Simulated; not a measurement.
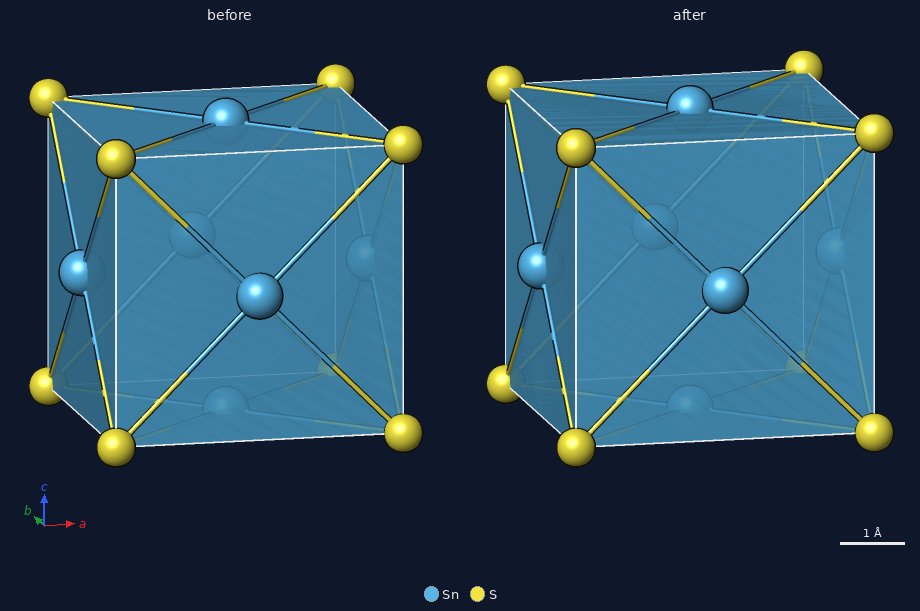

Left: a symmetric starting cell of Sn$_{3}$S (made from another compound by putting S in place of Se). Right: the same structure after one change, at the same scale. Style: polyhedral. Shown: the cell of the calculation, slightly off an axis.

These are results of an electronic-structure code, DFT PBEsol, scalar-relativistic, plane waves, PAW, not measurements. (plane-wave cutoff 420 eV; k-point mesh 10 × 10 × 10; occupations gaussian; smearing width 0.1 eV; no spin polarisation)

> What was changed?

All lengths are scaled by +3.8 % (volume +11.9 %), the atoms keeping their fractional coordinates. No relaxation follows. The starting cell wasn't computed here and needn't be at equilibrium, so the pressure needn't be due to the change alone.

> How do the computed properties respond?

Near-neighbour distances before and after: S–Sn 3.297 → 3.423 Å. The space group stays Pm-3m (No. 221). The pressure is −6.6 GPa (not all of it need come from the change, since the unchanged cell can be under pressure at this level too). All forces vanish by symmetry.

Timing: the PBEsol single point behind this (4 atoms in its input) needed 24 s of wall time on one thread (processor not recorded). Command: `dft run input.yaml --threads 1 --pin off --max-ram 1331MiB --backend cpu --events-out ev --progress --plain --runs-dir out`. The program was a development build.
